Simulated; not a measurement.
RbBH4: geometry relaxation

System: RbBH4 (C222, 6 atoms in the cell).
Method: DFT PBE+D3(BJ), scalar-relativistic, plane waves, PAW, no spin polarisation.

The structure derives from an entry of the Crystallography Open Database. Figures and captions count atoms from 1; the log counts them from 0 in places.

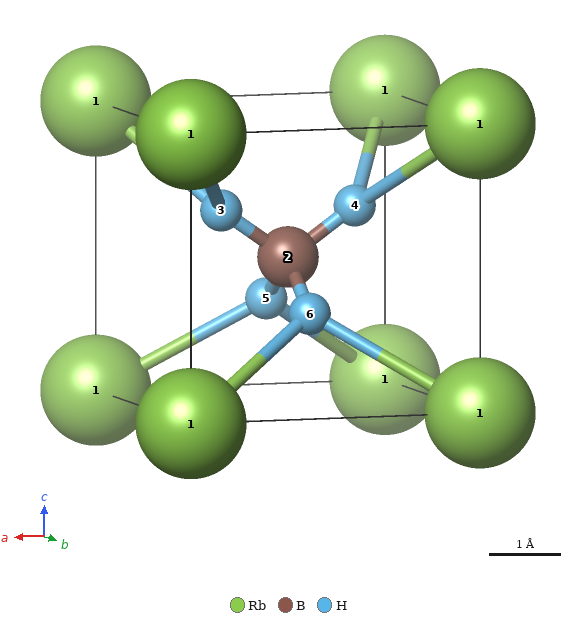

*The starting structure (ball-and-stick view of the cell of the calculation, seen at an oblique angle; atoms are numbered from 1 in the order of the input). An atom can appear more than once, as a periodic image.*

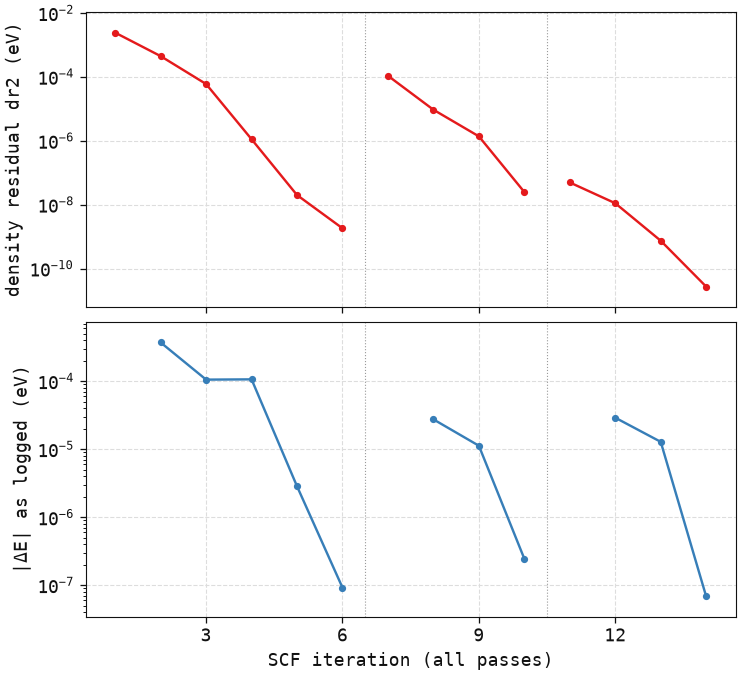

*Convergence of the self-consistent field: density residual dr2 and size of the energy change against the SCF iteration. The dotted lines part the SCF passes of the relaxation: geometry steps, rejected trials and re-solves on a re-selected basis.*

The passes take 6, 4 and 4 iterations.

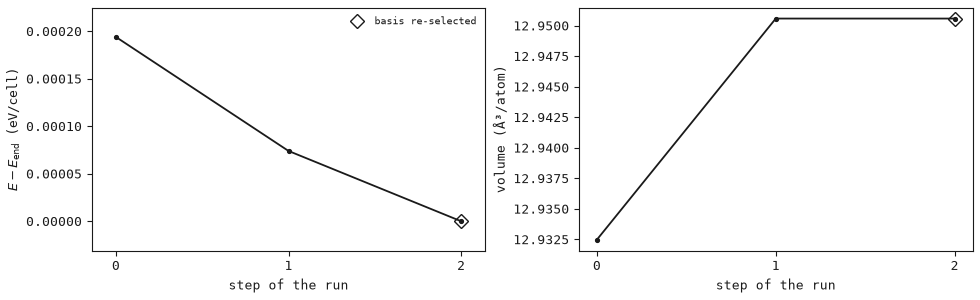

*Progress of the relaxation, step by step (the first geometry is step 0 here and step 1 in the log).*

The energy falls by 0.1 meV per cell of the calculation in 1 geometry step. The largest force component goes from 0.023 to 0.0069 eV/Å. The pressure goes from 0.13 to 0.05 GPa. No atom moves by more than 0.005 Å relative to the cell. A last SCF at the same geometry on a re-selected plane-wave basis shifts the energy by −0.1 meV per cell of the calculation.

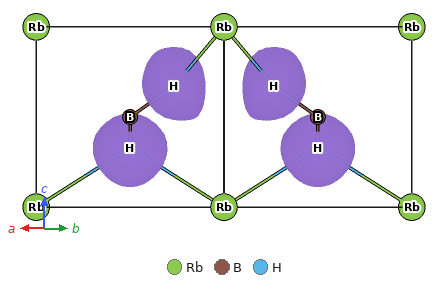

*Isosurface of the electron localisation function at 0.8 (purple), seen along [110]. Core shells and regions of very low density are left out. Sticks mark near contacts. The outline is the cell set on symmetry axes.*

Along the contacts the grid gives the following. Rb–H (2.80 Å): the ELF climbs to about 1 towards the hydrogen. The fields are those of the smooth PAW valence density.

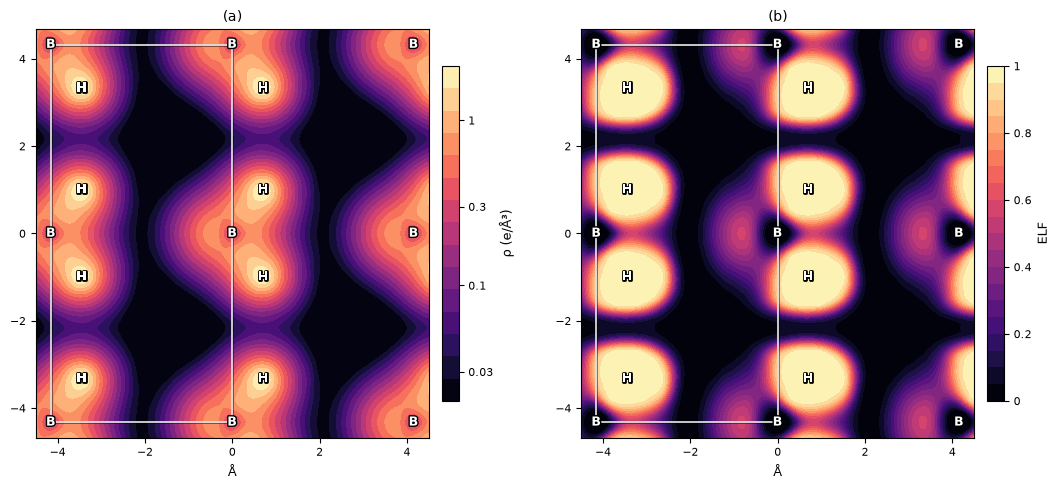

*(a) valence pseudo-density; (b) electron localisation function on the (110) plane of the conventional cell.*

Atoms in the plane: B and H. Away from the nuclei the density in this plane falls to 0.006 e/Å³ at its lowest.

The input that produced these results follows, with the program's output.

The input:
```yaml
crystal:
  lattice:
    - [3.0439474761, -3.0726864382, 0.0]
    - [3.0439474761, 3.0726864382, 0.0]
    - [0.0, 0.0, 4.1480871664]
  atoms:
    - { symbol: Rb, position: [0.0, 0.0, 0.0] }
    - { symbol: B, position: [0.5, 0.5, 0.5] }
    - { symbol: H, position: [0.731058307, 0.5008279919, 0.6697070752] }
    - { symbol: H, position: [0.268941693, 0.4991720081, 0.6697070752] }
    - { symbol: H, position: [0.4991720081, 0.268941693, 0.3302929248] }
    - { symbol: H, position: [0.5008279919, 0.731058307, 0.3302929248] }
basis:
  ecutwfc: 420
kpoints:
  mp_grid: { grid: [6, 6, 6] }
hamiltonian:
  xc: pbe
  dispersion: d3bj
scf:
  occupations: { method: gaussian, width: 0.02 }
output:
  forces: true
  stress: true
  eigenvalues: true
  write_density: true
  write_potential: true
  elf: true
  volumetric_format: npy
relax:
  adjacent_minimum: "off"
  f_tol: 0.02
  max_steps: 70
  cell: { stress_tol: 0.1 }
```

Command:
```bash
dft run input.yaml --threads 2 --pin off --max-ram 5120MiB --backend cpu --events-out ev --progress --plain --runs-dir out
```

Output:
```
Engine: dft, x86_64-unknown-linux-gnu
Pseudopotentials: kind: paw
Pseudopotential: Rb, paw, valence charge 9, recommended cutoff 420 eV (normal), Rb.paw
Pseudopotential: B, paw, valence charge 3, recommended cutoff 420 eV (normal), B.paw
Pseudopotential: H, paw, valence charge 1, recommended cutoff 420 eV (normal), H.paw
Functional definition: PBE
  parameter kappa = 0.804
  parameter beta = 0.06672455060314922
  exchange = pbe_x(kappa = kappa, mu = beta*pi^2/3)
  correlation = pbe_c(beta = beta)
Crystal: 6 atoms, lattice volume = 77.595 Å³
Basis set: ecut = 420 eV, 1505 PW (Γ), exchange–correlation on 60×60×60 points (8 copies of the dense FFT grid, shifted against one another)
Bands: 14, of which v1, the nominal top of the filled ones, is band 8 counted from 1 (7 counted from 0)
Symmetry: 4 space group operations
Space group: C222 (ITA 21), of the structure as read, at distance tolerance 4.3e-5 Å
k-points: 52 of 216 (time reversal used)
Non-local potential: Rb, projectors of the file, l = 0: 3, l = 1: 2, l = 2: 2
Non-local potential: B, projectors of the file, l = 0: 2, l = 1: 2, l = 2: 1
Non-local potential: H, projectors of the file, l = 0: 2, l = 1: 1
PAW form: soft (Blöchl's): semilocal exchange-correlation on the pseudo side does not see the compensation charge
PAW one-centre angular grid: Rb, 110 points (default); XC on 64 Gauss nodes
PAW one-centre angular grid: B, 110 points (default); XC on 64 Gauss nodes
PAW one-centre angular grid: H, 110 points (default); XC on 64 Gauss nodes
Initial density: superposition of atomic densities (neutral atoms: chi_scale 0, normalization atom), corrected by the library's trained network
Initial wavefunctions: pseudopotential atomic-orbital guess
Functional: x = pbe(κ = 0.804, μ = 0.2195149727645171), c = pbe(β = 0.06672455060314922)
SCF iter   1: F=—  HF=-3489.341422 eV  |F-HF|=—  |Δ(HF+E_count)|=         —  Δρ=1.42e-3  dr2=2.44e-3  ethr=1.77e-3  ⟨swp⟩=6.4  Hψ=5170  notcnv=0
preconditioner: auto → none  [insulator: Δε(μ)=5.482 eV  Ē_g=13.274 eV  σ=0.020 eV  W_gap=1.00  n_scr=10 (ndim 8)  ℏωp=15.8 eV  f_vac=0.025  D(μ)=0.00/eV (n_scr^D=0)  ε∞_Penn≈2.4]
SCF iter   2: F=—  HF=-3489.341795 eV  |F-HF|=—  |Δ(HF+E_count)|=   3.73e-4  Δρ=6.94e-4  dr2=4.49e-4  ethr=1.53e-5  ⟨swp⟩=2.5  Hψ=1772  notcnv=0  defer=87
SCF iter   3: F=—  HF=-3489.341901 eV  |F-HF|=—  |Δ(HF+E_count)|=   1.06e-4  Δρ=3.31e-4  dr2=6.00e-5  ethr=2.81e-6  ⟨swp⟩=2.0  Hψ=824  notcnv=0  defer=87
SCF iter   4: F=—  HF=-3489.342008 eV  |F-HF|=—  |Δ(HF+E_count)|=   1.07e-4  Δρ=4.10e-5  dr2=1.12e-6  ethr=3.75e-7  ⟨swp⟩=2.1  Hψ=1030  notcnv=0  defer=87
iter 5 did not close the SCF: its close was put off for the readings that it lacked (scf_convergence_deferred on its scf_iter line)
SCF iter   5: F=-3489.342011 eV  HF=-3489.342011 eV  |F-HF|=8.27e-8  |Δ(HF+E_count)|=   2.86e-6  Δρ=6.45e-6  dr2=2.00e-8  ethr=7.03e-9  ⟨swp⟩=2.0  Hψ=1004  notcnv=0  defer=87
SCF iter   6: F=-3489.342011 eV  HF=-3489.342011 eV  |F-HF|=2.29e-10  |Δ(HF+E_count)|=   9.25e-8  Δρ=1.24e-6  dr2=1.82e-9  ethr=1.25e-10  ⟨swp⟩=10.9  Hψ=4922  notcnv=0
SCF 1 converged in 6 iterations: F = -3489.342011 eV  dr2 = 1.82e-9
  greatest PAW one-centre occupation: 0.973 electrons in one spin orbital (limit 2), on the Rb atom at site 0 (counted from 0), in its partial waves of l = 0
relax step   1: F+E_penalty+E_count = -3489.34201068 eV  Δ(F+E_penalty+E_count) = +0.000e0 eV  max|allowed force component| = 2.269e-2 eV/Å  Δτ_max = 0.0000 Å  P = +0.130 GPa  Ω = 77.595 Å³  (6 SCF iters, dr2 threshold 1.00e-7 eV, accepted)
Crystal: 6 atoms, lattice volume = 77.703 Å³
Basis set: ecut = 420 eV, 1513 PW (Γ), exchange–correlation on 60×60×60 points (8 copies of the dense FFT grid, shifted against one another)
Initial density: handed on by an earlier stage of this run
Initial wavefunctions: those handed on with the density
iter 1 solved again at ethr=6.89e-7 eV; its pass at ethr=3.10e-3 eV (dr2=1.10e-4 eV) is discarded
SCF iter   1: F=—  HF=-3489.342169 eV  |F-HF|=—  |Δ(HF+E_count)|=         —  Δρ=3.80e-4  dr2=1.09e-4  ethr=6.89e-7  ⟨swp⟩=2.2  Hψ=4998  notcnv=0
preconditioner: auto → none  [insulator: Δε(μ)=5.435 eV  Ē_g=13.266 eV  σ=0.020 eV  W_gap=1.00  n_scr=10 (ndim 8)  ℏωp=15.8 eV  f_vac=0.021  D(μ)=0.00/eV (n_scr^D=0)  ε∞_Penn≈2.4]
SCF iter   2: F=—  HF=-3489.342142 eV  |F-HF|=—  |Δ(HF+E_count)|=   2.76e-5  Δρ=1.49e-4  dr2=9.41e-6  ethr=6.84e-7  ⟨swp⟩=2.0  Hψ=936  notcnv=0
SCF iter   3: F=—  HF=-3489.342131 eV  |F-HF|=—  |Δ(HF+E_count)|=   1.13e-5  Δρ=6.51e-5  dr2=1.38e-6  ethr=5.88e-8  ⟨swp⟩=2.2  Hψ=936  notcnv=0
SCF iter   4: F=-3489.342131 eV  HF=-3489.342131 eV  |F-HF|=1.19e-8  |Δ(HF+E_count)|=   2.46e-7  Δρ=8.20e-6  dr2=2.49e-8  ethr=5.95e-10  ⟨swp⟩=7.7  Hψ=4862  notcnv=0
SCF 2 converged in 4 iterations: F = -3489.342131 eV  dr2 = 2.49e-8
relax step   2: F+E_penalty+E_count = -3489.34213084 eV  Δ(F+E_penalty+E_count) = -1.202e-4 eV  max|allowed force component| = 6.921e-3 eV/Å  Δτ_max = 0.0026 Å  P = +0.050 GPa  Ω = 77.703 Å³  energy of the carried Pulay correction = -8.446e-5 eV  (4 SCF iters, dr2 threshold 9.52e-8 eV, accepted)
Initial wavefunctions: pseudopotential atomic-orbital guess (no wavefunctions were taken with the density)
iter 1 solved again at ethr=3.97e-7 eV; its pass at ethr=3.10e-3 eV (dr2=6.35e-5 eV) is discarded
SCF iter   1: F=—  HF=-3489.342163 eV  |F-HF|=—  |Δ(HF+E_count)|=         —  Δρ=3.58e-5  dr2=4.96e-8  ethr=3.97e-7  ⟨swp⟩=3.3  Hψ=7282  notcnv=0
eigensolver tolerance schedule: the retry pair's looser diagonalisation over-reported the residual by 1277.26 of it (diagonalisation noise at 0.20 of the residual, at the tolerance the schedule requests for it); recorded, not acted on — ethr = c·dr2/N_el stays at c = 1.0e-1
preconditioner: auto → none  [insulator: Δε(μ)=5.443 eV  Ē_g=13.268 eV  σ=0.020 eV  W_gap=1.00  n_scr=10 (ndim 8)  ℏωp=15.8 eV  f_vac=0.021  D(μ)=0.00/eV (n_scr^D=0)  ε∞_Penn≈2.4]
SCF iter   2: F=—  HF=-3489.342192 eV  |F-HF|=—  |Δ(HF+E_count)|=   2.92e-5  Δρ=1.79e-5  dr2=1.11e-8  ethr=3.10e-10  ⟨swp⟩=3.0  Hψ=1444  notcnv=0
SCF iter   3: F=—  HF=-3489.342205 eV  |F-HF|=—  |Δ(HF+E_count)|=   1.29e-5  Δρ=1.53e-6  dr2=7.43e-10  ethr=6.96e-11  ⟨swp⟩=2.0  Hψ=1090  notcnv=0
SCF iter   4: F=-3489.342205 eV  HF=-3489.342205 eV  |F-HF|=1.31e-9  |Δ(HF+E_count)|=   6.87e-8  Δρ=3.03e-7  dr2=2.71e-11  ethr=1.50e-12  ⟨swp⟩=7.9  Hψ=3666  notcnv=0
SCF 3 converged in 4 iterations: F = -3489.342205 eV  dr2 = 2.71e-11
relax step   3: F+E_penalty+E_count = -3489.34220511 eV  Δ(F+E_penalty+E_count) = -7.427e-5 eV  max|allowed force component| = 6.945e-3 eV/Å  Δτ_max = 0.0000 Å  P = +0.051 GPa  Ω = 77.703 Å³  stress off target by 9.35e-2 GPa  SCF on the basis re-selected at this cell (its energy is not comparable with the rows above)  (4 SCF iters)
basis re-selected at this cell: Δ(F+E_penalty+E_count) = -7.427e-5 eV, ΔP = +0.001 GPa vs the last step (what re-selecting the basis moved, of the pressure what is left beyond the Pulay correction that the steps carried, after the strain that the cell walked since its last selection, with what the two solves' SCF thresholds leave and, on support functions, any second-order correction that the steps lacked; it is no measure of the basis error at this ecutwfc). This SCF's stress stands 9.35e-2 GPa from its target on what of the cell is left free (relax.cell.stress_tol is 1.00e-1 GPa) and its largest allowed force component is 6.94e-3 eV/Å (relax.f_tol is 2.00e-2 eV/Å): within both
SCF converged after 4 iterations
Free energy (F): -3489.342205 eV
Harris-Foulkes:  -3489.342205 eV  (|F-HF|=1.31e-9)
Internal energy: -3489.342205 eV  (E = F + TS)
E sigma→0 (E₀):  -3489.342205 eV
Fermi energy:    2.877992 eV
--- Per-component energies (eV) ---
  E_band       = -116.222441
  E_kinetic    = 298.824209
  E_local      = -676.340788  (includes V_loc(G=0)·N_el)
  E_nonlocal   = 190.997978
  E_hartree    = 167.954557
  E_xc         = -200.088539
  E_vxc        = -223.122819  (∫ρ·V_xc dr)
  E_paw        = -2698.901149  (= ΣΔE_a)
  E_vpaw       = -42.484880  (= ΣTr[D̂ρ^β])
  E_aug_tail   = -0.005269  (compensation charges beyond the density's cutoff)
  E_ewald      = -571.260948
  E_disp       = -0.522257  (pairwise vdW)
  E_smearing   = -0.000000  (= −TS)
  E_closure    = 0.000000  (closes the sum)
  Σ components = -3489.342205   (vs F -3489.342205, Δ=0.00e0)
--- Forces (eV/Å), atoms counted from 1 ---
  atom   1  Rb     0.00000000     0.00000000     0.00000000
  atom   2  B     -0.00000000    -0.00000000    -0.00000000
  atom   3  H      0.00694487    -0.00647694     0.00605729
  atom   4  H     -0.00694487     0.00647694     0.00605729
  atom   5  H     -0.00694487    -0.00647694    -0.00605729
  atom   6  H      0.00694487     0.00647694    -0.00605729
  max |Σ_I F_I| component: 5.38e-17 eV/Å
--- Stress (GPa, compression-positive) ---
        0.093519       0.000000      -0.000000
        0.000000      -0.001830       0.000000
       -0.000000       0.000000       0.061256
  P = ⅓ Tr σ = 0.0510 GPa (0.510 kbar)
--- Band table (eV; the first three rows and the last of 52) ---
  k-point 0: bands = ["-24.5027", "-8.5187", "-8.5178", "-8.5151", "-6.1742", "-0.4893", "-0.1236", "-0.1109", "5.9563", "6.0916", "6.5966", "9.9825", "10.0301", "10.2545"]
  k-point 1: bands = ["-24.4983", "-8.6307", "-8.5085", "-8.5079", "-6.0187", "-0.7914", "-0.1195", "-0.1094", "5.8853", "6.5493", "7.2482", "9.7106", "9.7380", "10.3820"]
  k-point 2: bands = ["-24.4895", "-8.8376", "-8.4880", "-8.4879", "-5.7004", "-1.3822", "-0.1132", "-0.1069", "6.2976", "7.5794", "8.0955", "9.2772", "9.3301", "9.3440"]
  k-point 51: bands = ["-24.4638", "-8.7339", "-8.6815", "-8.6779", "-5.2014", "-1.3182", "-1.3088", "-0.9730", "7.6124", "7.6606", "9.0722", "9.6767", "9.7303", "9.7458"]
--- Relaxed structure (2 steps of the walk, 2 accepted, 1 SCFs on fresh bases) ---
  F+E_penalty+E_count = -3489.34220511 eV   max|allowed force component| = 6.945e-3 eV/Å   (the final SCF, on the basis selected at the relaxed cell)
  cell:  # Å, volume = 77.7035 Å³
    - [3.0478829091885222, -3.069466134498596, -4.137091695542932e-19]
    - [3.0478829091885222, 3.069466134498596, -4.1370916955428435e-19]
    - [-5.63775068500482e-19, 5.993685008913613e-33, 4.152880291273437]
  atoms:
    - { symbol: Rb, position: [1.4840955987236643e-21, 1.4840955987236643e-21, 7.428696137294308e-34] }
    - { symbol: B, position: [0.49999999999999994, 0.49999999999999994, 0.5] }
    - { symbol: H, position: [0.731447282357065, 0.5005665873555483, 0.6693312278495301] }
    - { symbol: H, position: [0.26855271764293487, 0.49943341264445174, 0.6693312278495301] }
    - { symbol: H, position: [0.49943341264445174, 0.26855271764293487, 0.3306687721504697] }
    - { symbol: H, position: [0.5005665873555483, 0.731447282357065, 0.3306687721504697] }
```

Trajectory as extended XYZ (Å, eV, eV/Å), 3 frames, from step=1 to step=3:
```
6
Lattice="3.0439 -3.0727 0.0000 3.0439 3.0727 0.0000 0.0000 0.0000 4.1481" Properties=species:S:1:pos:R:3:forces:R:3 step=1 energy=-3489.34201 pressure_GPa=0.13
Rb    0.0000    0.0000    0.0000    0.0000   0.0000   0.0000
B     3.0439    0.0000    2.0740    0.0000   0.0000   0.0000
H     3.7498   -0.7074    2.7780    0.0207  -0.0227   0.0111
H     2.3381    0.7074    2.7780   -0.0207   0.0227   0.0111
H     2.3381   -0.7074    1.3701   -0.0207  -0.0227  -0.0111
H     3.7498    0.7074    1.3701    0.0207   0.0227  -0.0111
6
Lattice="3.0479 -3.0695 0.0000 3.0479 3.0695 0.0000 0.0000 0.0000 4.1529" Properties=species:S:1:pos:R:3:forces:R:3 step=2 energy=-3489.34213 pressure_GPa=0.05
Rb    0.0000    0.0000    0.0000    0.0000   0.0000   0.0000
B     3.0479    0.0000    2.0764    0.0000   0.0000   0.0000
H     3.7550   -0.7087    2.7797    0.0069  -0.0064   0.0061
H     2.3407    0.7087    2.7797   -0.0069   0.0064   0.0061
H     2.3407   -0.7087    1.3732   -0.0069  -0.0064  -0.0061
H     3.7550    0.7087    1.3732    0.0069   0.0064  -0.0061
6
Lattice="3.0479 -3.0695 0.0000 3.0479 3.0695 0.0000 0.0000 0.0000 4.1529" Properties=species:S:1:pos:R:3:forces:R:3 step=3 energy=-3489.34220 pressure_GPa=0.05
Rb    0.0000    0.0000    0.0000    0.0000   0.0000   0.0000
B     3.0479    0.0000    2.0764    0.0000   0.0000   0.0000
H     3.7550   -0.7087    2.7797    0.0069  -0.0065   0.0061
H     2.3407    0.7087    2.7797   -0.0069   0.0065   0.0061
H     2.3407   -0.7087    1.3732   -0.0069  -0.0065  -0.0061
H     3.7550    0.7087    1.3732    0.0069   0.0065  -0.0061
```

Summary:

| quantity | value |
| --- | --- |
| outcome | converged |
| space group (tolerance 0.01 Å) | C222 (21) |
| electrons treated | 16 |
| free energy | −3489.3422 eV |
| Fermi energy | 2.878 eV |
| gap on the k-point mesh | 5.44 eV |
| pressure | 0.05 GPa |
| final volume | 77.70 Å³ |
| largest force (length of the vector) at the end | 0.011 eV/Å |
| final cell | a = 4.326 Å, b = 4.326 Å, c = 4.153 Å, α = 90.00°, β = 90.00°, γ = 90.40° |
| hardware | 2 threads of AMD EPYC (Zen 3), 189 GiB of memory available, shared host |
| wall time | 15 s (CPU time 27 s) |
| peak memory | 0.43 GiB |
